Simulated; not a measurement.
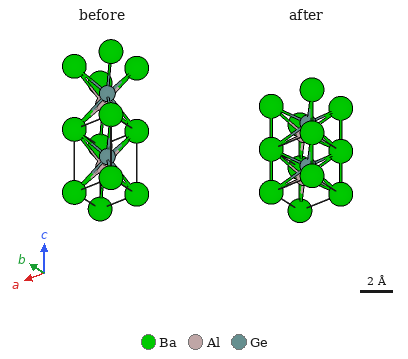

The structure of crystalline BaAlGe (set up in P-6m2) before (left) and after (right) a relaxation, at one scale.

Style: ball-and-stick. Shown: the cell of the calculation, repeated 1 × 1 × 2 with one cell outlined, from a free direction.

Case: relaxed at 60 GPa.

Level of theory: DFT PBE, scalar-relativistic, plane waves, PAW.

The input:
```yaml
crystal:
  lattice:
    - [3.9389114267, 0.0, 0.0]
    - [-1.9694557133, 3.4111973588, 0.0]
    - [0.0, 0.0, 4.1395085145]
  atoms:
    - { symbol: Ba, position: [0.0, 0.0, 0.0] }
    - { symbol: Al, position: [0.6666666667, 0.3333333333, 0.5] }
    - { symbol: Ge, position: [0.3333333333, 0.6666666667, 0.5] }
basis:
  ecutwfc: 420
kpoints:
  mp_grid: { grid: [12, 12, 10] }
hamiltonian:
  xc: pbe
scf:
  occupations: { method: gaussian, width: 0.1 }
output:
  forces: true
  stress: true
  eigenvalues: true
relax:
  adjacent_minimum: "off"
  f_tol: 0.008
  max_steps: 50
  cell: { stress_tol: 0.08, p_target: 60.0 }
```

Question: Describe what moved and what it gained.

Answer: The run was cut off at its time limit before it had confirmed the relaxation, so the last structure need not be the relaxed one. The energy rises by 658 meV per atom in 9 geometry steps. With the target pressure of 60 GPa, the enthalpy E + pV changes by −418 meV per atom. All forces vanish by symmetry, so only the cell relaxes. The pressure goes from 42.87 to 59.00 GPa. The atoms keep their places relative to the cell (all moves are under 0.005 Å). The drawn cell changes as follows: a = b 3.939 → 4.386 Å (+11.3 %), c 4.140 → 2.822 Å (−31.8 %); the volume changes by −15.5 %. Near-neighbour distances that change, for instance: Ba1–Ba1 4.140 → 2.822 Å, Al2–Ge3 2.274 → 2.532 Å, Ba1–Ge3 3.075 → 2.899 Å, Ba1–Al2 3.075 → 2.899 Å. The space group stays P-6m2 (No. 187).

Timing: the run behind this (3 atoms in its input) was stopped at its time limit after 3.3 min of wall time on one thread (processor not recorded). The program was a development build.
